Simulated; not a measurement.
System: InP, space group P6_3mc (No. 186).

Input file:
```
crystal:
  lattice:
    - [4.1681106533, 0.0, 0.0]
    - [-2.0840553266, 3.6096897115, 0.0]
    - [0.0, 0.0, 6.83999007]
  atoms:
    - { symbol: In, position: [0.3333333333, 0.6666666667, 0.00019625] }
    - { symbol: In, position: [0.6666666667, 0.3333333333, 0.50019625] }
    - { symbol: P, position: [0.3333333333, 0.6666666667, 0.37480475] }
    - { symbol: P, position: [0.6666666667, 0.3333333333, 0.87480475] }
hamiltonian:
  xc: pbe
  pseudopotentials: { kind: paw }
kpoints:
  mp_grid: { grid: [5, 5, 3] }
scf:
  occupations: { method: fixed }
output:
  forces: true
  stress: true
elastic:
  mode: relaxed_ion
  stencil: two_point
```

Run as:
```bash
dft run input.yaml --threads 2 --pin off --max-ram 5632MiB --backend cpu --events-out ev --progress --plain --runs-dir out
```

Calculation: plane-wave DFT, no spin polarisation; elastic constants in Voigt order on the axes of the given cell. Level: PBE.

- k mesh: 5×5×3
- occupations: fixed
- potentials: built-in PAW
- wave cutoff: 420 eV
- density cutoff: 1680 eV
- program settings: xc grid level 2, xc grid task forces

Predict the Young's modulus as a surface whose radius and colour give its value in each direction.

Over all directions E runs from 71 to 112 GPa, a ratio of 1.57. E is 86 GPa along x, 86 GPa along y and 112 GPa along z, and 72 GPa along the body diagonal x + y + z. The Hill averages are K = 68 GPa and G = 31 GPa; K/G = 2.18.

Stiffness matrix C (GPa), Voigt order:
```json
{"": "xx", "xx": "112.7", "yy": "50.9", "zz": "38.0", "yz": "0.0", "xz": "0.0", "xy": "0.0"}
{"": "yy", "xx": "50.9", "yy": "112.7", "zz": "38.0", "yz": "0.0", "xz": "0.0", "xy": "0.0"}
{"": "zz", "xx": "38.0", "yy": "38.0", "zz": "130.1", "yz": "0.0", "xz": "0.0", "xy": "0.0"}
{"": "yz", "xx": "0.0", "yy": "0.0", "zz": "0.0", "yz": "25.6", "xz": "0.0", "xy": "0.0"}
{"": "xz", "xx": "0.0", "yy": "0.0", "zz": "0.0", "yz": "0.0", "xz": "25.6", "xy": "0.0"}
{"": "xy", "xx": "0.0", "yy": "0.0", "zz": "0.0", "yz": "0.0", "xz": "0.0", "xy": "30.9"}
```

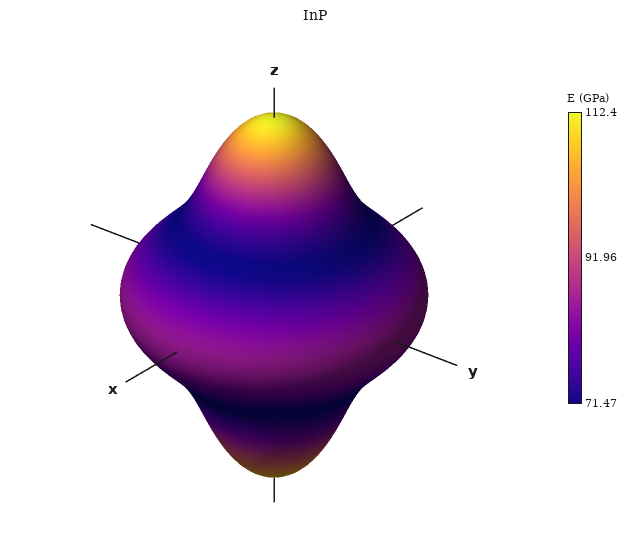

The PBE elastic-constant run behind this (4 atoms in its input) needed 1.8 min on 2 threads of AMD EPYC (Zen 3), with a peak memory of 0.39 GiB. The host was shared, so the time is rough. The program was a development build.
